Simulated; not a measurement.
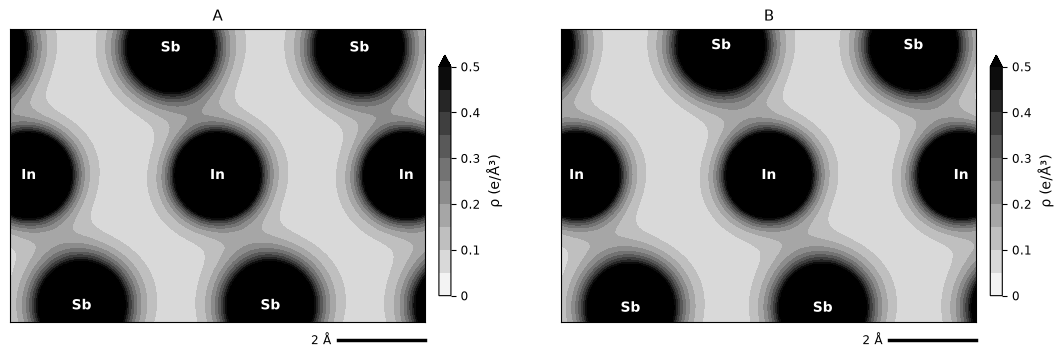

InSb. The valence electron density of two cells that differ in size, on the (111) plane of each (indices in the axes of the calculation cell), at one length scale and on one colour scale; one has 25.5 and the other 26.9 Å³ an atom.

Space group Pmm2; a point of a scan over the structure, not its minimum; a structure from a database of computed crystals, not necessarily the ambient phase; PAW files of the earlier set (soft_1).

All numbers below come from DFT PBEsol, scalar-relativistic, plane waves, PAW.

The larger cell:

```
CELL_PARAMETERS angstrom
3.01735 0.00000 0.00000
0.00000 5.58742 0.00000
0.00000 0.00000 3.19532
ATOMIC_POSITIONS crystal
In 0.00000 0.00000 0.87480
Sb 0.00000 0.50000 0.34390
```

The smaller cell: a = 2.963 Å, b = 5.486 Å, c = 3.137 Å, α = 90.00°, β = 90.00°, γ = 90.00°.

**Which is the denser cell? Describe the effect of the change.**

Panel A is the smaller cell, by 5 % in volume. From the larger cell to the smaller, In–Sb goes from 3.17 to 3.11 Å, and the density at its midpoint from 0.19 to 0.21 e/Å³; the pressure goes from 0.1 to 3.4 GPa.

Cost: of two timed runs behind this (PBEsol single point; inputs of 2 atoms), the shorter took 33 s of wall time and the longer 37 s, on 2 threads of Arm Neoverse N1. Launch command: `dft run input.yaml --threads 2 --pin off --max-ram 4096MiB --backend cpu --events-out ev --progress --plain --runs-dir out`. The hosts were shared, so the times are rough. The program was a development build.
